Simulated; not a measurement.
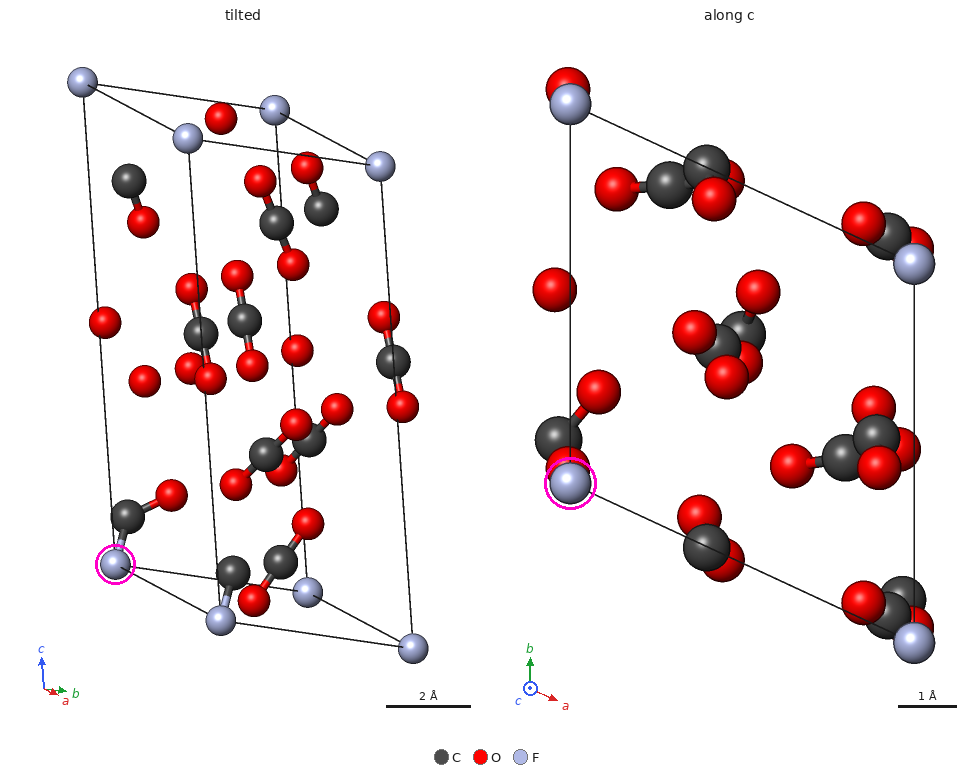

We look at a ball-and-stick model of the crystal slightly off an axis and along the c axis. The frame is the cell (the run's own, in a reduced setting); atoms at its boundary are shown with their periodic copies.

The composition is C$_{8}$O$_{15}$F.

> What lies around O?

Each O has one C at about 1.2 Å.

> What sits at the ringed site, and what is around it?

It is the only fluorine atom in the cell, bonded to one C at about 1.3 Å.

> How do the bonded atoms link up through the crystal?

The bonds build separate COF and CO2 groups.

Provenance: a structure listed in the Materials Project, repeated into a supercell with a point defect put in. The atoms were relaxed in a fixed cell with the program, DFT, PBE, plane-wave PAW, scalar-relativistic.

Timing: the run behind this (24 atoms in its input) needed 23 min on 4 threads of Arm Neoverse V2, with a peak memory of 2.1 GiB. The host was shared with other jobs. The program was a development build.
